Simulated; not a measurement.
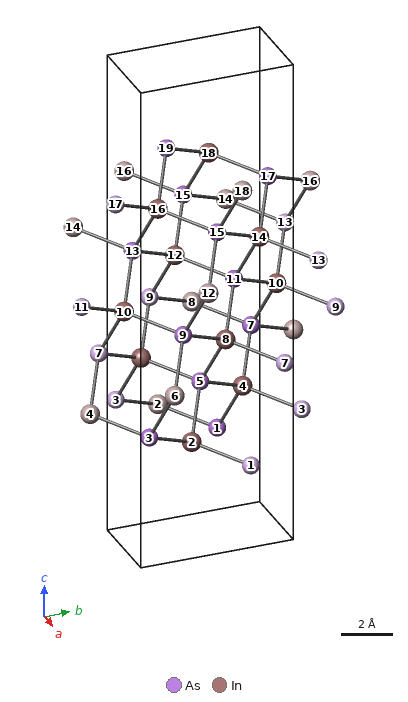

**Figure 1.** The structure (ball-and-stick view of the cell of the calculation, with the vacuum cut short, seen slightly off an axis; neighbours outside the cell are drawn fainter; atoms are numbered from 1 in the order of the input). An atom can appear more than once, as a periodic image.

# Run report: In$_{9}$As$_{10}$, single-point calculation (part 1 of 2)

- system: In$_{9}$As$_{10}$ (slab, 19 atoms in the cell)
- method: DFT PBEsol, scalar-relativistic, plane waves, PAW, no spin polarisation

The structure derives from an entry of the Crystallography Open Database. It belongs to a series of runs on one base structure; here: (2 1 0) slab cut from the bulk. Figures and captions count atoms from 1; the log counts them from 0 in places.

What the program printed
```
Engine: dft, x86_64-unknown-linux-gnu
Pseudopotentials: kind: paw
Pseudopotential: As, paw, valence charge 15, recommended cutoff 420 eV (normal), As.paw
Pseudopotential: In, paw, valence charge 13, recommended cutoff 420 eV (normal), In.paw
Functional definition: PBEsol
  exchange = pbesol_x
  correlation = pbesol_c
Crystal: 19 atoms, lattice volume = 1129.034 Å³
Basis set: ecut = 420 eV, 22071 PW (Γ), exchange–correlation on 90×100×384 points (8 copies of the dense FFT grid, shifted against one another)
Bands: 161, of which v1, the nominal top of the filled ones, is band 134 counted from 1 (133 counted from 0)
Symmetry: 1 space group operations
k-points: 16 of 30 (time reversal used)
Non-local potential: As, projectors of the file, l = 0: 2, l = 1: 2, l = 2: 3, l = 3: 1
Non-local potential: In, projectors of the file, l = 0: 2, l = 1: 2, l = 2: 2, l = 3: 2
PAW form: soft (Blöchl's): semilocal exchange-correlation on the pseudo side does not see the compensation charge
PAW frozen core: As, regenerated for the run's functional, and the local potential with it (the file was generated under x = pbe(κ = 0.804, μ = 0.2195149727645171), c = pbe(β = 0.06672455060314922))
PAW frozen core: In, regenerated for the run's functional, and the local potential with it (the file was generated under x = pbe(κ = 0.804, μ = 0.2195149727645171), c = pbe(β = 0.06672455060314922))
PAW one-centre angular grid: As, 590 points (default); XC on 64 Gauss nodes
PAW one-centre angular grid: In, 590 points (default); XC on 64 Gauss nodes
Initial density: superposition of atomic densities (neutral atoms: chi_scale 0, normalization atom), corrected by the library's trained network
Initial wavefunctions: pseudopotential atomic-orbital guess
Functional: x = pbesol(κ = 0.804, μ = 0.12345679012345678), c = pbesol(β = 0.046)
SCF iter   1: F=—  HF=-97855.900265 eV  |F-HF|=—  |Δ(HF+E_count)|=         —  Δρ=3.03e-3  dr2=1.49e-1  ethr=1.77e-3  p=0.000 e·Å  D=6.93e-13 V/Å  ΔV_dip=-0.00 eV  dr2_dipole=6.35e-5  V_vac-E_F(+/−)=5.06/5.06 eV  ⟨swp⟩=6.1  Hψ=10264  notcnv=0  defer=144
efield: sawtooth ramp at fractional position 0.9800 (placed from the atoms, in the widest stretch of the axis that holds none; the zero of the levels goes with the place), width 0.0400; the density the first Hamiltonian is built on has a dipole p = 0.000 e·Å; the dipole correction subtracts the counter field D = 6.93e-13 V/Å, which shifts the + side's vacuum level by -0.00 eV against the − side's; the planar-averaged density in the ramp window peaks in size at 5.9e-6 e/Å³
preconditioner: auto → LDOS  [metal: Δε(μ)=0.009 eV  Ē_g=13.155 eV  σ=0.100 eV  W_gap=0.05  n_scr=184 (ndim 8)  ℏωp=14.3 eV  f_vac=0.495  D(μ)=11.93/eV (n_scr^D=56)  β→1.0]
SCF iter   2: F=—  HF=-97855.875972 eV  |F-HF|=—  |Δ(HF+E_count)|=   2.43e-2  Δρ=1.89e-3  dr2=5.85e-2  ethr=5.60e-5  p=-0.000 e·Å  D=-5.61e-5 V/Å  ΔV_dip=0.00 eV  dr2_dipole=5.89e-5  V_vac-E_F(+/−)=5.00/5.00 eV  ⟨swp⟩=2.0  Hψ=5231  notcnv=0  defer=321
SCF iter   3: F=—  HF=-97855.860573 eV  |F-HF|=—  |Δ(HF+E_count)|=   1.54e-2  Δρ=4.19e-4  dr2=4.22e-3  ethr=2.19e-5  p=-0.000 e·Å  D=-3.64e-5 V/Å  ΔV_dip=0.00 eV  dr2_dipole=1.24e-7  V_vac-E_F(+/−)=5.01/5.01 eV  ⟨swp⟩=2.0  Hψ=4398  notcnv=0  defer=321
SCF iter   4: F=—  HF=-97855.860246 eV  |F-HF|=—  |Δ(HF+E_count)|=   3.27e-4  Δρ=2.11e-4  dr2=1.89e-3  ethr=1.58e-6  p=-0.000 e·Å  D=-3.90e-5 V/Å  ΔV_dip=0.00 eV  dr2_dipole=4.52e-7  V_vac-E_F(+/−)=5.01/5.01 eV  ⟨swp⟩=2.0  Hψ=4398  notcnv=0  defer=321
SCF iter   5: F=—  HF=-97855.860187 eV  |F-HF|=—  |Δ(HF+E_count)|=   5.89e-5  Δρ=1.49e-4  dr2=6.77e-4  ethr=7.09e-7  p=-0.000 e·Å  D=-4.22e-5 V/Å  ΔV_dip=0.00 eV  dr2_dipole=1.26e-7  V_vac-E_F(+/−)=5.01/5.01 eV  ⟨swp⟩=2.1  Hψ=3562  notcnv=0  defer=321
SCF iter   6: F=—  HF=-97855.860107 eV  |F-HF|=—  |Δ(HF+E_count)|=   7.98e-5  Δρ=4.10e-5  dr2=7.36e-5  ethr=2.53e-7  p=-0.000 e·Å  D=-4.25e-5 V/Å  ΔV_dip=0.00 eV  dr2_dipole=9.36e-10  V_vac-E_F(+/−)=5.01/5.01 eV  ⟨swp⟩=2.0  Hψ=3597  notcnv=0  defer=321
SCF iter   7: F=—  HF=-97855.860271 eV  |F-HF|=—  |Δ(HF+E_count)|=   1.64e-4  Δρ=1.28e-5  dr2=4.59e-6  ethr=2.76e-8  p=-0.000 e·Å  D=-4.35e-5 V/Å  ΔV_dip=0.00 eV  dr2_dipole=6.42e-9  V_vac-E_F(+/−)=5.01/5.01 eV  ⟨swp⟩=2.2  Hψ=2880  notcnv=0  defer=321
SCF iter   8: F=—  HF=-97855.860272 eV  |F-HF|=—  |Δ(HF+E_count)|=   6.95e-7  Δρ=5.09e-6  dr2=6.27e-7  ethr=1.72e-9  p=-0.000 e·Å  D=-4.37e-5 V/Å  ΔV_dip=0.00 eV  dr2_dipole=1.34e-9  V_vac-E_F(+/−)=5.01/5.01 eV  ⟨swp⟩=2.0  Hψ=3534  notcnv=0  defer=321
SCF iter   9: F=-97855.860272 eV  HF=-97855.860272 eV  |F-HF|=2.45e-8  |Δ(HF+E_count)|=   1.97e-7  Δρ=1.86e-6  dr2=8.24e-8  ethr=3.75e-11  p=-0.000 e·Å  D=-4.37e-5 V/Å  ΔV_dip=0.00 eV  dr2_dipole=3.99e-10  V_vac-E_F(+/−)=5.01/5.01 eV  ⟨swp⟩=18.2  Hψ=21194  notcnv=0
SCF 1 converged in 9 iterations: F = -97855.860272 eV  dr2 = 8.24e-8
  greatest PAW one-centre occupation: 0.999 electrons in one spin orbital (limit 2), on the As atom at site 18 (counted from 0), in its partial waves of l = 2
WARN: The output density's exchange-correlation potential varies sharply where the density is thin. Do not read a vacuum level from v_tot or v_xc, or from such a field of the output density. On a cell that repeats whose density bears no net charge and no dipole along the vacuum's axis use v_es (v_loc + v_h of the components); under efield.dipole_correction with no amplitude use v_es + v_field, which holds any external_charges[].barrier, or the levels of the report's work_function block, which leave it out; under a non-zero efield.amplitude the vacuum is tilted and has no level; on a cell that repeats and bears such a dipole with no correction it is tilted too, and efield.dipole_correction with no amplitude gives each side of its ramp a level where efield: is served; in a cell that repeats whose density bears a net charge (total_charge, or a fill off its count) it is curved and has none; of a slab under crystal.periodic whose density bears no net charge use v_es, which has a level on each side, short of where the two are joined; of another it falls or rises all the way out and has none; of a slab beside external_charges read slab_vacuum_level instead, which it has where they leave it neutral. The grid or the basis barely resolves most such structure, and the values can differ between equally converged runs; as a rule a tighter scf.convergence.dr2_threshold does not remove it. Where the density itself ripples (under the LDA too) a higher basis.ecutwfc lessens it. The files hold the spikes' plane waves up to the density's cutoff. Files: v_tot_of_output_density and the like, and their columns of v_z.tsv (output.write_potential); v_xc_of_output_density and the like, and their columns of v_comp_z.tsv (output.write_potential_components). Measured: with its Gaussian average of σ = 0.25 Å subtracted twice, the exchange-correlation potential is over 0.1 eV at 131 of the grid points where the equally averaged density (valence and model cores) is under 1e-3 e/Å³, and 0.169 eV at the most among them, at an averaged density of 8.1e-4 e/Å³. The input density's (outcome.potential() and, of a run that writes arrays, v_tot and v_xc) is over 0.1 eV, so measured, at 135 points of its own thin density, 0.168 eV at the most. See output.write_potential in the manual, Limitations
SCF converged after 9 iterations
Free energy (F): -97855.860272 eV
Harris-Foulkes:  -97855.860272 eV  (|F-HF|=2.45e-8)
Internal energy: -97855.799725 eV  (E = F + TS)
E sigma→0 (E₀):  -97855.829999 eV
Entropy (-TS):   -0.060547 eV (-3.187 meV/atom)
Fermi energy:    0.850117 eV
Dipole field:    D = -0.000055 V/Å  (p = -0.000343 e·Å, saw-weighted, corrected)
Work function:   Φ+ = 5.0123 eV   Φ− = 5.0108 eV
Levels:          The Fermi level and band energies are counted from a zero that moves with the ramp; work functions are not
--- Per-component energies (eV) ---
  E_band       = -4901.213046
  E_kinetic    = 3210.843959
  E_local      = -225644.115231  (includes V_loc(G=0)·N_el)
  E_nonlocal   = -3369.844044
  E_hartree    = 111495.432214
  E_xc         = -2697.918739
  E_vxc        = -1677.510932  (∫ρ·V_xc dr)
  E_paw        = -54684.378469  (= ΣΔE_a)
  E_vpaw       = -411.485056  (= ΣTr[D̂ρ^β])
  E_aug_tail   = 0.000310  (compensation charges beyond the density's cutoff)
  E_efield     = 0.000000  (sawtooth field / dipole correction)
  E_vefield    = 0.000000  (∫n·V_field dr)
  E_ewald      = 73822.392865
  E_core_change = 11.787409  (= ΣΔE_core)
  E_smearing   = -0.060547  (= −TS)
  E_closure    = -0.000000  (closes the sum)
  Σ components = -97855.860272   (vs F -97855.860272, Δ=0.00e0)
--- Forces (eV/Å), atoms counted from 1 ---
  atom   1  As    -0.44050803     0.12954456    -0.29506697
  atom   2  In     0.98719649     0.52722150     0.81749016
  atom   3  As     0.15014721    -0.52555980    -0.49353568
  atom   4  In    -0.24415519    -0.05803850    -0.14923118
  atom   5  As    -0.28865655    -0.17698776    -0.08269612
  atom   6  In    -0.15514008     0.05710900    -0.06408776
  atom   7  As    -0.07954315    -0.01722414     0.12995274
  atom   8  In     0.15789449     0.04243736     0.02238408
  atom   9  As    -0.05264732     0.04003955     0.12027879
  atom  10  In    -0.07063901    -0.00078345     0.00081598
  atom  11  As    -0.05238451    -0.03711159    -0.12140862
  atom  12  In     0.15826130    -0.04494521    -0.02052542
  atom  13  As    -0.07884149     0.02006518    -0.13150899
  atom  14  In    -0.15410258    -0.05883686     0.06516057
  atom  15  As    -0.29068269     0.17874323     0.08040726
  atom  16  In    -0.24292126     0.05694744     0.14872888
  atom  17  As     0.15058739     0.52862774     0.49396762
  atom  18  In     0.98880367    -0.52880296    -0.81658204
  atom  19  As    -0.44269156    -0.13244357     0.29545745
  max |Σ_I F_I| component: 2.29e-5 eV/Å
--- Stress (GPa, compression-positive) ---
       -0.655579       0.000348       0.000078
        0.000348      -0.628810      -0.150884
        0.000078      -0.150884       0.112237
  P = ⅓ Tr σ = -0.3907 GPa (-3.907 kbar)
--- Band table (eV; the first three rows and the last of 16) ---
  k-point 0: bands = ["-34.2702", "-34.2679", "-34.2619", "-34.2598", "-34.2574", "-34.2550", "-34.2385", "-34.2361", "-34.2324", "-34.2300", "-34.2159", "-34.2153", "-34.2125", "-34.2118", "-34.2073", "-34.2067", "-34.2023", "-34.2015", "-34.1983", "-34.1975", "-34.1823", "-34.1818", "-34.1806", "-34.1801", "-34.1771", "-34.1752", "-34.1733", "-34.1715", "-34.1711", "-34.1693", "-34.0855", "-34.0848", "-34.0752", "-34.0744", "-34.0151", "-34.0130", "-34.0100", "-34.0078", "-34.0015", "-34.0006",
      "-33.9857", "-33.9838", "-33.9628", "-33.9607", "-33.9587", "-33.9566", "-33.9537", "-33.9521", "-33.9332", "-33.9317", "-13.6448", "-13.6431", "-13.6110", "-13.5928", "-13.5883", "-13.5829", "-13.5751", "-13.5737", "-13.5564", "-13.5122", "-13.4942", "-13.4641", "-13.4589", "-13.4580", "-13.4566", "-13.4368", "-13.4363", "-13.4168", "-13.4081", "-13.4010", "-13.3990", "-13.3831", "-13.3810", "-13.3741", "-13.3688", "-13.3630", "-13.3498", "-13.3486", "-13.3465", "-13.3325",
      "-13.3288", "-13.2962", "-13.2940", "-13.2820", "-13.2798", "-13.2176", "-13.2146", "-13.2055", "-13.2034", "-13.1872", "-13.1850", "-13.1002", "-13.0980", "-13.0768", "-13.0747", "-10.7578", "-10.2721", "-9.6509", "-9.1277", "-9.0869", "-9.0667", "-8.8885", "-8.8195", "-8.5251", "-8.5117", "-4.7974", "-4.6995", "-4.6591", "-4.5453", "-4.4971", "-4.1871", "-3.3055", "-2.2704", "-2.2702", "-2.0261", "-1.8628", "-1.8392", "-1.7822", "-1.7572", "-1.4217",
      "-1.3991", "-1.1519", "-1.1291", "-0.9818", "-0.8810", "-0.6182", "-0.3539", "-0.1766", "0.2370", "0.2812", "0.3173", "0.3658", "0.7984", "0.9788", "1.1058", "1.2915", "1.8092", "2.6964", "2.9518", "3.4161", "3.4263", "3.9176", "3.9249", "4.0620", "4.2566", "4.2569", "4.3460", "4.5142", "4.6653", "4.8909", "4.9780", "5.2194", "5.2725", "5.3085", "5.4640", "5.5084", "5.5981", "5.7621", "5.7864", "5.8711",
      "5.8738"]
```

Cost: the PBEsol single point behind this (19 atoms in its input) took 1.8 min on 4 threads of Intel Xeon Platinum 8259CL (Skylake/Cascade Lake), with a peak memory of 4.6 GiB. Command: `dft run input.yaml --threads 4 --pin off --max-ram 10240MiB --backend cpu --events-out ev --progress --plain --runs-dir out`. The host was shared, and the program was a development build.
